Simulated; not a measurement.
## Geometry relaxation, with input and output: CaF₂ (part 1 of 2)

The run: geometry relaxation of CaF₂ (Fm-3m, 3 atoms in the cell). Method and program: DFT PBEsol, scalar-relativistic, plane waves, PAW, no spin polarisation.

The structure derives from an entry of the Crystallography Open Database. It belongs to a series of runs on one base structure; here: relaxed at -1 GPa.

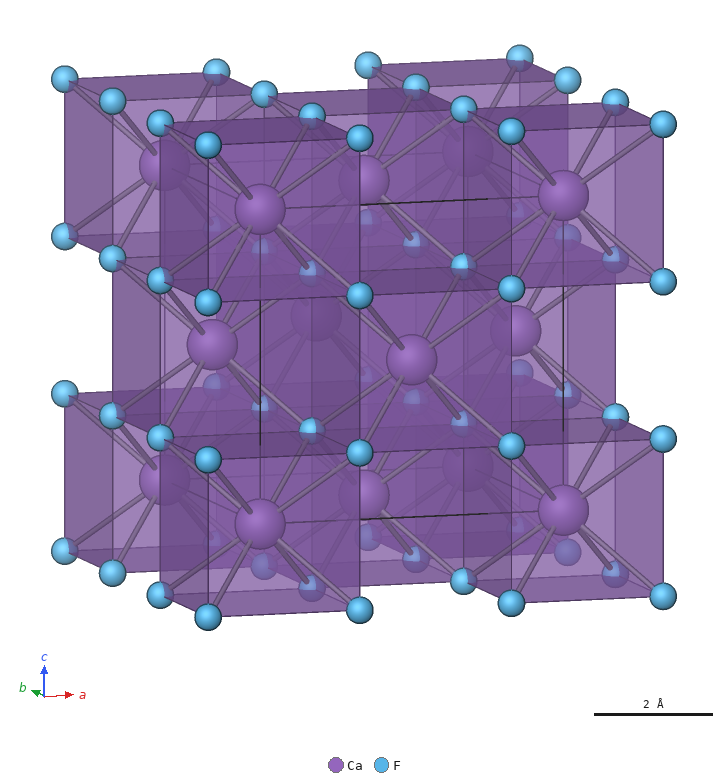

**Figure 1.** The starting structure (polyhedral view of the cell 4 times as large as that of the calculation, set on its symmetry axes, seen slightly off an axis; polyhedra are completed across the faces of the cell).

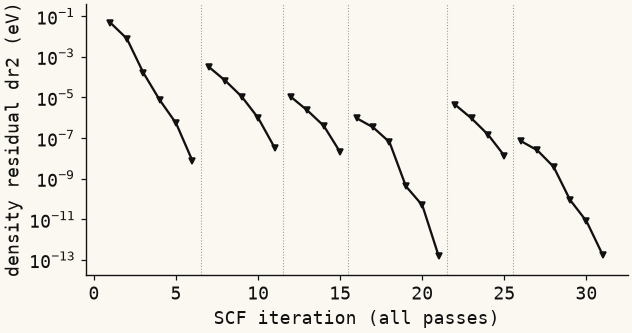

**Figure 2.** Convergence of the self-consistent field: density residual dr2 against the SCF iteration. The dotted lines part the SCF passes of the relaxation: geometry steps, rejected trials and re-solves on a re-selected basis. The 6 passes take 4 to 6 iterations each, 31 in all.

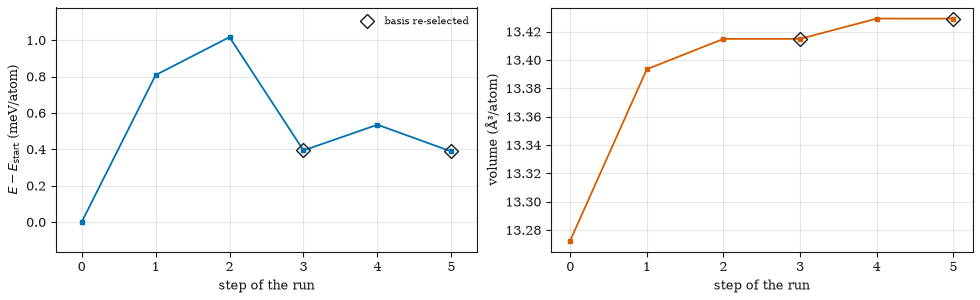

**Figure 3.** Progress of the relaxation, step by step (the first geometry is step 0 here and step 1 in the log). No atom moves by more than 0.005 Å relative to the cell. Over 3 geometry steps the energy rises by 0.5 meV per atom. With the target pressure of -1 GPa, the enthalpy E + pV changes by −0.4 meV per atom. All forces vanish by symmetry, so only the cell relaxes. The pressure goes from 0.00 to −0.99 GPa. 1 further SCF at an unchanged geometry re-selected the plane-wave basis for the new cell. The energy change given includes the shifts at the re-selections in mid-walk, which come without any move. A last SCF at the same geometry on a re-selected plane-wave basis shifts the energy by −0.1 meV per atom.

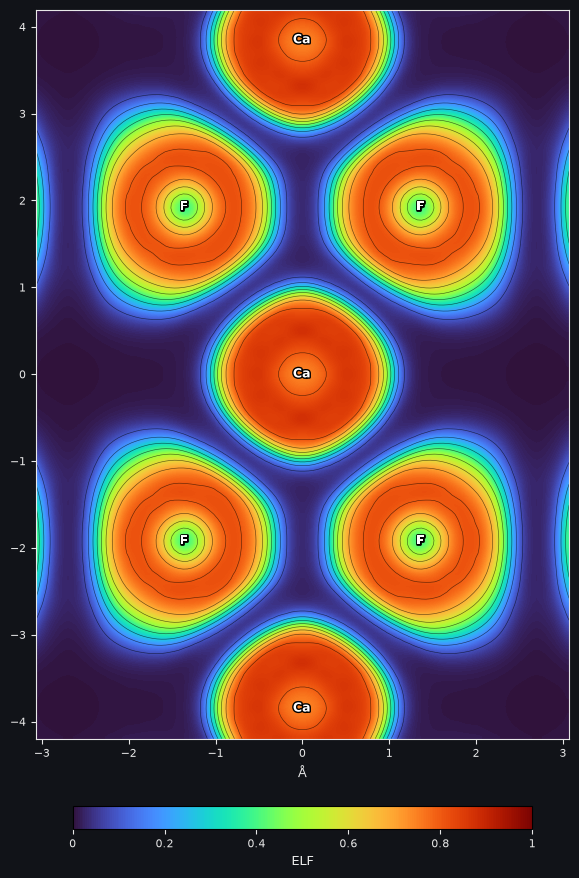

**Figure 4.** ELF on the (110) plane of the conventional cell. Ca–F (2.36 Å): the ELF is about 0.05 at the midpoint (a closed-shell, largely ionic contact). The strong features right at Ca lie inside the PAW spheres (semicore, d or f shells) and say nothing about bonding. Core electrons are frozen (PAW), so the fields are smoothed inside the atomic spheres.

The input that produced these results follows, with the program's output.

The input
```yaml
crystal:
  lattice:
    - [0.0, 2.710287927, 2.710287927]
    - [2.710287927, 0.0, 2.710287927]
    - [2.710287927, 2.710287927, 0.0]
  atoms:
    - { symbol: Ca, position: [0.0, 0.0, 0.0] }
    - { symbol: F, position: [0.25, 0.25, 0.25] }
    - { symbol: F, position: [0.75, 0.75, 0.75] }
basis:
  ecutwfc: 420
kpoints:
  mp_grid: { grid: [8, 8, 8] }
hamiltonian:
  xc: pbesol
scf:
  occupations: { method: fixed }
output:
  forces: true
  stress: true
  eigenvalues: true
  write_density: true
  write_potential: true
  elf: true
  volumetric_format: npy
relax:
  adjacent_minimum: "off"
  f_tol: 0.001
  max_steps: 60
  cell: { stress_tol: 0.02, p_target: -1.0 }
```

Run as:
```bash
dft run input.yaml --threads 1 --pin off --max-ram 3072MiB --backend cpu --events-out ev --progress --plain --runs-dir out
```

What the program printed
```
Engine: dft, x86_64-unknown-linux-gnu
Pseudopotentials: kind: paw
Pseudopotential: Ca, paw, valence charge 10, recommended cutoff 420 eV (normal), Ca.paw
Pseudopotential: F, paw, valence charge 7, recommended cutoff 420 eV (normal), F.paw
Functional definition: PBEsol
  exchange = pbesol_x
  correlation = pbesol_c
Crystal: 3 atoms, lattice volume = 39.818 Å³
Basis set: ecut = 420 eV, 749 PW (Γ), exchange–correlation on 54×54×54 points (8 copies of the dense FFT grid, shifted against one another)
Bands: 16, of which v1, the nominal top of the filled ones, is band 12 counted from 1 (11 counted from 0)
Symmetry: 48 space group operations
Space group: Fm-3m (ITA 225), of the structure as read, at distance tolerance 3.4e-5 Å
k-points: 29 of 512
Non-local potential: Ca, projectors of the file, l = 0: 3, l = 1: 2, l = 2: 2
Non-local potential: F, projectors of the file, l = 0: 2, l = 1: 2, l = 2: 1
PAW form: soft (Blöchl's): semilocal exchange-correlation on the pseudo side does not see the compensation charge
PAW frozen core: Ca, regenerated for the run's functional, and the local potential with it (the file was generated under x = pbe(κ = 0.804, μ = 0.2195149727645171), c = pbe(β = 0.06672455060314922))
PAW frozen core: F, regenerated for the run's functional, and the local potential with it (the file was generated under x = pbe(κ = 0.804, μ = 0.2195149727645171), c = pbe(β = 0.06672455060314922))
PAW one-centre angular grid: Ca, 110 points (default); XC on 64 Gauss nodes
PAW one-centre angular grid: F, 110 points (default); XC on 64 Gauss nodes
Initial density: superposition of atomic densities (neutral atoms: chi_scale 0, normalization atom), corrected by the library's trained network
Initial wavefunctions: pseudopotential atomic-orbital guess
Functional: x = pbesol(κ = 0.804, μ = 0.12345679012345678), c = pbesol(β = 0.046)
SCF iter   1: F=—  HF=-3400.902221 eV  |F-HF|=—  |Δ(HF+E_count)|=         —  Δρ=1.38e-2  dr2=4.70e-2  ethr=1.77e-3  ⟨swp⟩=4.5  Hψ=2333  notcnv=0  defer=27
preconditioner: auto → none  [insulator: Δε(μ)=7.084 eV  Ē_g=18.333 eV  n_scr=14 (ndim 8)  ℏωp=27.6 eV  f_vac=0.112  ε∞_Penn≈3.3]
SCF iter   2: F=—  HF=-3400.889725 eV  |F-HF|=—  |Δ(HF+E_count)|=   1.25e-2  Δρ=6.00e-3  dr2=7.85e-3  ethr=1.96e-4  ⟨swp⟩=2.1  Hψ=1061  notcnv=0  defer=54
SCF iter   3: F=—  HF=-3400.887323 eV  |F-HF|=—  |Δ(HF+E_count)|=   2.40e-3  Δρ=7.81e-4  dr2=1.66e-4  ethr=3.27e-5  ⟨swp⟩=2.0  Hψ=734  notcnv=0  defer=54
SCF iter   4: F=—  HF=-3400.887349 eV  |F-HF|=—  |Δ(HF+E_count)|=   2.57e-5  Δρ=2.58e-4  dr2=7.50e-6  ethr=6.91e-7  ⟨swp⟩=2.7  Hψ=854  notcnv=0  defer=54
SCF iter   5: F=—  HF=-3400.887230 eV  |F-HF|=—  |Δ(HF+E_count)|=   1.19e-4  Δρ=4.28e-5  dr2=5.35e-7  ethr=3.13e-8  ⟨swp⟩=2.8  Hψ=805  notcnv=0  defer=3
SCF iter   6: F=-3400.887230 eV  HF=-3400.887230 eV  |F-HF|=4.11e-9  |Δ(HF+E_count)|=   1.29e-8  Δρ=5.73e-6  dr2=7.42e-9  ethr=4.17e-10  ⟨swp⟩=9.9  Hψ=3644  notcnv=0
SCF 1 converged in 6 iterations: F = -3400.887230 eV  dr2 = 7.42e-9
  greatest PAW one-centre occupation: 0.996 electrons in one spin orbital (limit 2), on the Ca atom at site 0 (counted from 0), in its partial waves of l = 0
relax step   1: F+E_penalty+E_count = -3400.88723013 eV  Δ(F+E_penalty+E_count) = +0.000e0 eV  max|allowed force component| = 8.095e-18 eV/Å  Δτ_max = 0.0000 Å  P = -0.003 GPa  Ω = 39.818 Å³  (6 SCF iters, dr2 threshold 1.00e-7 eV, accepted)
Crystal: 3 atoms, lattice volume = 40.180 Å³
Initial density: handed on by an earlier stage of this run
Initial wavefunctions: those handed on with the density
iter 1 solved again at ethr=1.23e-6 eV; its pass at ethr=3.10e-3 eV (dr2=2.94e-4 eV) is discarded
SCF iter   1: F=—  HF=-3400.885039 eV  |F-HF|=—  |Δ(HF+E_count)|=         —  Δρ=6.98e-4  dr2=3.14e-4  ethr=1.23e-6  ⟨swp⟩=2.0  Hψ=2488  notcnv=0  defer=19
preconditioner: auto → none  [insulator: Δε(μ)=7.217 eV  Ē_g=18.413 eV  n_scr=14 (ndim 8)  ℏωp=27.5 eV  f_vac=0.116  ε∞_Penn≈3.2]
SCF iter   2: F=—  HF=-3400.884947 eV  |F-HF|=—  |Δ(HF+E_count)|=   9.21e-5  Δρ=5.67e-4  dr2=6.62e-5  ethr=1.23e-6  ⟨swp⟩=2.1  Hψ=820  notcnv=0  defer=54
SCF iter   3: F=—  HF=-3400.884803 eV  |F-HF|=—  |Δ(HF+E_count)|=   1.44e-4  Δρ=1.65e-4  dr2=1.09e-5  ethr=2.76e-7  ⟨swp⟩=2.0  Hψ=783  notcnv=0  defer=54
SCF iter   4: F=—  HF=-3400.884804 eV  |F-HF|=—  |Δ(HF+E_count)|=   1.15e-6  Δρ=4.74e-5  dr2=9.77e-7  ethr=4.54e-8  ⟨swp⟩=2.0  Hψ=576  notcnv=0  defer=54
SCF iter   5: F=-3400.884805 eV  HF=-3400.884805 eV  |F-HF|=6.32e-8  |Δ(HF+E_count)|=   8.29e-7  Δρ=8.87e-6  dr2=3.41e-8  ethr=1.25e-9  ⟨swp⟩=11.0  Hψ=3568  notcnv=0
SCF 2 converged in 5 iterations: F = -3400.884805 eV  dr2 = 3.41e-8
relax step   2: F+E_penalty+E_count = -3400.88480487 eV  Δ(F+E_penalty+E_count) = +2.425e-3 eV  max|allowed force component| = 2.679e-17 eV/Å  Δτ_max = 0.0000 Å  P = -0.851 GPa  Ω = 40.180 Å³  energy of the carried Pulay correction = -1.452e-3 eV  (5 SCF iters, dr2 threshold 3.00e-7 eV, accepted)
Crystal: 3 atoms, lattice volume = 40.245 Å³
iter 1 solved again at ethr=4.14e-8 eV; its pass at ethr=3.10e-3 eV (dr2=9.93e-6 eV) is discarded
SCF iter   1: F=—  HF=-3400.884320 eV  |F-HF|=—  |Δ(HF+E_count)|=         —  Δρ=1.27e-4  dr2=1.05e-5  ethr=4.14e-8  ⟨swp⟩=2.0  Hψ=2391  notcnv=0
preconditioner: auto → none  [insulator: Δε(μ)=7.190 eV  Ē_g=18.391 eV  n_scr=14 (ndim 8)  ℏωp=27.5 eV  f_vac=0.111  ε∞_Penn≈3.2]
SCF iter   2: F=—  HF=-3400.884179 eV  |F-HF|=—  |Δ(HF+E_count)|=   1.41e-4  Δρ=1.02e-4  dr2=2.27e-6  ethr=4.14e-8  ⟨swp⟩=2.0  Hψ=719  notcnv=0
SCF iter   3: F=—  HF=-3400.884179 eV  |F-HF|=—  |Δ(HF+E_count)|=   9.61e-8  Δρ=3.20e-5  dr2=3.96e-7  ethr=9.44e-9  ⟨swp⟩=2.0  Hψ=783  notcnv=0
SCF iter   4: F=-3400.884179 eV  HF=-3400.884179 eV  |F-HF|=2.66e-8  |Δ(HF+E_count)|=   9.24e-8  Δρ=7.95e-6  dr2=1.99e-8  ethr=2.30e-10  ⟨swp⟩=8.1  Hψ=3446  notcnv=0
SCF 3 converged in 4 iterations: F = -3400.884179 eV  dr2 = 1.99e-8
relax step   3: F+E_penalty+E_count = -3400.88417866 eV  Δ(F+E_penalty+E_count) = +6.262e-4 eV  max|allowed force component| = 1.446e-17 eV/Å  Δτ_max = 0.0000 Å  P = -0.998 GPa  Ω = 40.245 Å³  energy of the carried Pulay correction = -1.708e-3 eV  (4 SCF iters, dr2 threshold 5.52e-8 eV, accepted)
Initial wavefunctions: pseudopotential atomic-orbital guess (no wavefunctions were taken with the density)
iter 1 solved again at ethr=1.07e-6 eV; its pass at ethr=3.10e-3 eV (dr2=2.57e-4 eV) is discarded
```

The PBEsol cell relaxation behind this (3 atoms in its input) took 15 s on one thread of Intel Xeon at 2.5 GHz (Skylake/Cascade Lake), with a peak memory of 0.33 GiB. The host was shared, so the time is rough. The program was a development build.
